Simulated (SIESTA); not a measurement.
## Energy of ZrSiO along an even scaling of the cell

System: ZrSiO (P4/nmm, 6 atoms in the cell).
Method: Kohn-Sham DFT of a periodic cell, PBEsol, PseudoDojo 0.4 standard, converted to PSML, no spin polarisation (SIESTA 5.4.2).

The 7 runs differ only in the geometry, by an even scaling of the cell at fixed fractional positions. The structure derives from a Materials Project entry.

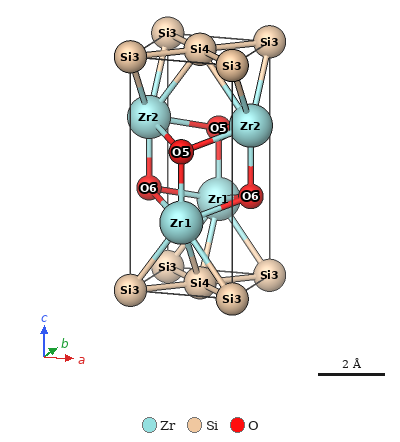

Figure 1. The structure of run 4 (ball-and-stick view of the cell of the calculation, seen slightly off an axis; atoms are numbered from 1 in the order of the input). An atom can appear more than once, as a periodic image.

### Input of run 4
```
SystemName                      ZrSiO
SystemLabel                     ZrSiO
NumberOfSpecies                 3
NumberOfAtoms                   6
%block ChemicalSpeciesLabel
  1  40 Zr
  2  14 Si
  3   8 O
%endblock ChemicalSpeciesLabel

LatticeConstant                 1.0 Ang
%block LatticeVectors
     3.3199900000     0.0000000000     0.0000000000
     0.0000000000     3.3199900000     0.0000000000
     0.0000000000     0.0000000000     7.3518450000
%endblock LatticeVectors
AtomicCoordinatesFormat         Fractional
%block AtomicCoordinatesAndAtomicSpecies
     0.5000000000     0.0000000000     0.3084100000  1  Zr
     0.0000000000     0.5000000000     0.6915900000  1  Zr
     0.0000000000     0.0000000000     0.0000000000  2  Si
     0.5000000000     0.5000000000     0.0000000000  2  Si
     0.5000000000     0.0000000000     0.6112940000  3  O
     0.0000000000     0.5000000000     0.3887060000  3  O
%endblock AtomicCoordinatesAndAtomicSpecies

%block kgrid.MonkhorstPack
    8   0   0  0.0
    0   8   0  0.0
    0   0   4  0.0
%endblock kgrid.MonkhorstPack
XC.Functional                   GGA
XC.Authors                      PBEsol
PAO.BasisSize                   DZP
PAO.EnergyShift                 0.003 Ry
Mesh.Cutoff                     800 Ry
OccupationFunction              FD
ElectronicTemperature           0.05 eV
MaxSCFIterations                120
SCF.MustConverge                false
SCF.Mixer.Method                Pulay
SCF.Mixer.Weight                0.25
SCF.Mixer.History               8
SCF.DM.Tolerance                5.0e-05
SCF.H.Tolerance                 1.0e-03 eV
WriteForces                     true
Charge.Mulliken                 end
%block PAO.Basis
  Zr 5
  n=4 0 2
    3.497 0.000
  n=5 0 2
    8.986 0.000
  n=4 1 2
    4.065 0.000
  n=5 1 1
    8.986
  n=4 2 2
    7.326 0.000
%endblock PAO.Basis
```

Command:
```bash
siesta < ZrSiO.fdf > ZrSiO.out 2>&1
```

Lattice vectors (Å) and fractional positions of run 4:
```
   3.319990    0.000000    0.000000
   0.000000    3.319990    0.000000
   0.000000    0.000000    7.351845
Zr  0.500000  0.000000  0.308410
Zr  0.000000  0.500000  0.691590
Si  0.000000  0.000000  0.000000
Si  0.500000  0.500000  0.000000
O   0.500000  0.000000  0.611294
O   0.000000  0.500000  0.388706
```

Run 3 differs from it as follows:
```diff
-     3.3199900000     0.0000000000     0.0000000000
-     0.0000000000     3.3199900000     0.0000000000
-     0.0000000000     0.0000000000     7.3518450000
+     3.2977075165     0.0000000000     0.0000000000
+     0.0000000000     3.2977075165     0.0000000000
+     0.0000000000     0.0000000000     7.3025022717
```

### Results, with one run withheld

| run | volume per atom (Å³) | free energy per atom, from the lowest run given (meV) | pressure (GPa) |
| --- | --- | --- | --- |
| 1 | 12.695 | 7.44 | 6.68 |
| 2 | 12.966 | 0.00 | 2.23 |
| 3 | 13.236 | ? | ? |
| 4 | 13.506 | 5.64 | −5.26 |
| 5 | 13.776 | 17.21 | −8.40 |
| 6 | 14.046 | 33.87 | −11.28 |
| 7 | 14.316 | 55.09 | −13.83 |

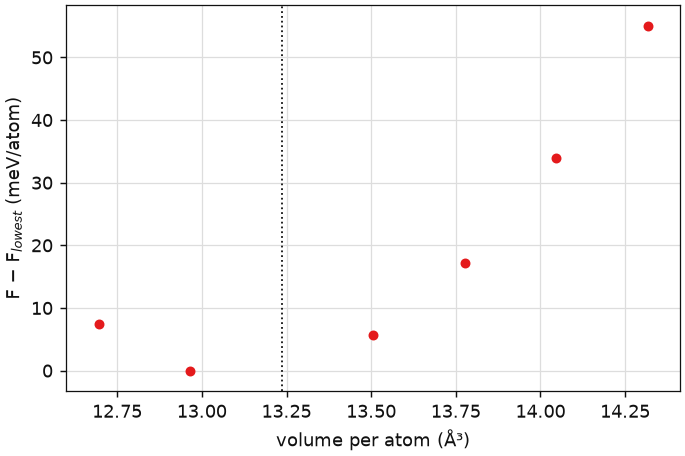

Figure 2. Free energy per atom of the runs given; the dotted line marks run 3.

Estimate the energy of run 3 from the others.

A cubic polynomial in V^(−2/3) (the Birch–Murnaghan form), fitted to the 6 runs given, misses them by at most 0.02 meV per atom. With x = V^(−2/3) − 0.17611 Å⁻², it reads F = 6.4585 − 4009.9 x + 5.3726e+05 x² + 4.9312e+05 x³ (meV per atom). At run 3 it gives −0.33 meV per atom, and the run itself gives −0.33. The slope of the fit gives a pressure −dF/dV of −1.73 GPa there, and the run prints −1.73 GPa. The fit has its minimum at 13.114 Å³ per atom, where V d²F/dV² gives 191 GPa. Cell shape and fractional positions are held, so this is the stiffness under even scaling; the relaxed bulk modulus wasn't computed.

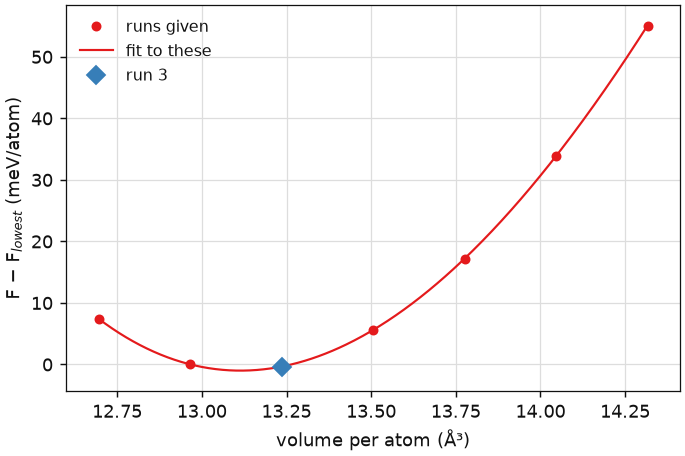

Figure 3. The fit and the withheld run.

### Some lines of the output (run 3)
```
[...]
outcell: Cell volume (Ang**3)        :     79.4138
stepf: Fermi-Dirac step function
siesta: Etot    =     -3879.566025
siesta: FreeEng =     -3879.574547
        iscf     Eharris(eV)        E_KS(eV)     FreeEng(eV)     dDmax    Ef(eV) dHmax(eV)
siesta: E_KS(eV) =            -3886.7756
siesta: E_KS - E_eggbox =     -3886.7756
siesta: Etot    =     -3886.775622
siesta: FreeEng =     -3886.782769
siesta:         Fermi =      -5.673661
siesta: Cell volume =         79.413798 Ang**3
    Orbital volume contribution        =           6.468145 eV
```

Notes: Points of doubt noted for this run: mulliken charges of long orbitals. With a small basis of atomic orbitals these values can differ much from converged plane-wave results.

Time and hardware: 7 timed runs behind this (PBEsol single point; inputs of 6 atoms) took 2.4 to 2.9 min of wall time each (median 2.6 min), on one thread of Intel Xeon 6975P-C (Granite Rapids). Launch command of the longest: `siesta ZrSiO.fdf > ZrSiO.out 2>&1`. The hosts were shared with other jobs, which can slow a run.
